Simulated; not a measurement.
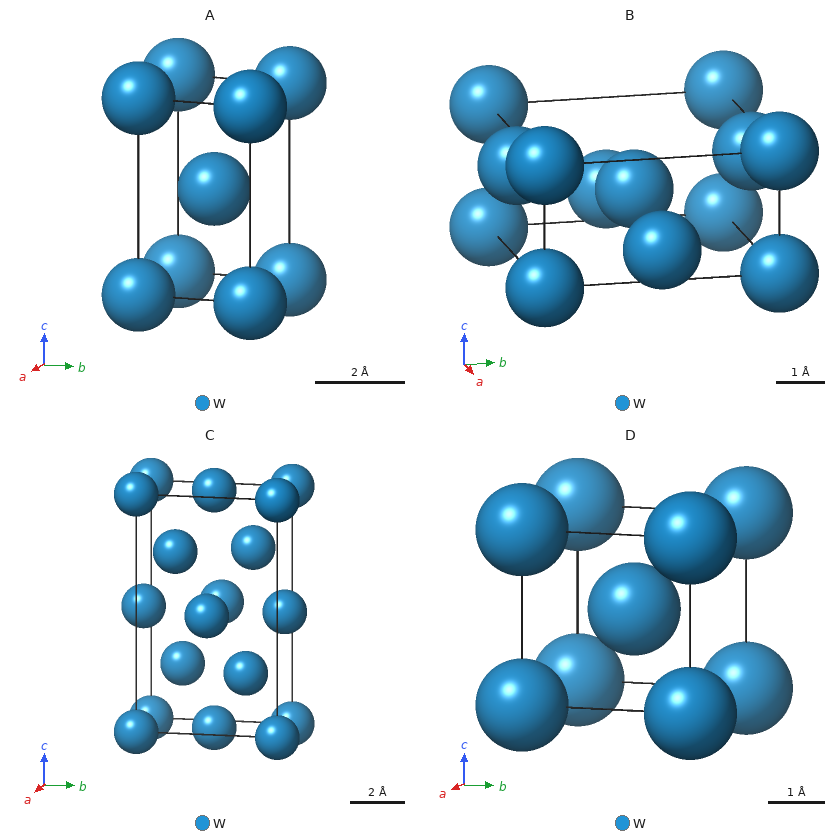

Four structures of W, each relaxed to rest (conventional cells in solid outline, small ones repeated, each panel with its own scale). Method: DFT PBE, scalar-relativistic, plane waves, PAW, without spin polarisation.

Question: What are the structures shown?

Answer: A: 2 atoms a cell on a body-centred tetragonal lattice, I4/mmm; B: β-tin type, I4_1/amd; C: 8 atoms a cell on a face-centred orthorhombic lattice, Fddd; D: body-centred cubic (W type), Im-3m.

Question: Which of these is lowest in energy, and how far above it do the others lie?

Answer: D, then C (+295 meV/atom), A (+388 meV/atom) and B (+1133 meV/atom), energies at zero smearing.

Question: Collect the results in a table.

Answer:
| panel | structure | E − E(lowest) (meV/atom) | volume (Å³/atom) | gap (eV) |
| --- | --- | --- | --- | --- |
| D | Im-3m | 0 | 16.1 | metal |
| C | Fddd | 295 | 16.5 | metal |
| A | I4/mmm | 388 | 16.5 | metal |
| B | I4_1/amd | 1133 | 17.6 | metal |

Some of these may be structure types tried for this composition rather than known phases, and the most stable form need not be among them. Gaps are taken on the k-mesh, the band path or extra points of each run.

Wall time of the runs: PBE single point, 1.9 s on 4 threads of Arm Neoverse V1; PBE cell relaxation (3 runs), 50 to 82 s each on 1 to 4 threads (processor not recorded). Each time covers all that its run computed. Some hosts were shared, and the program was a development build.
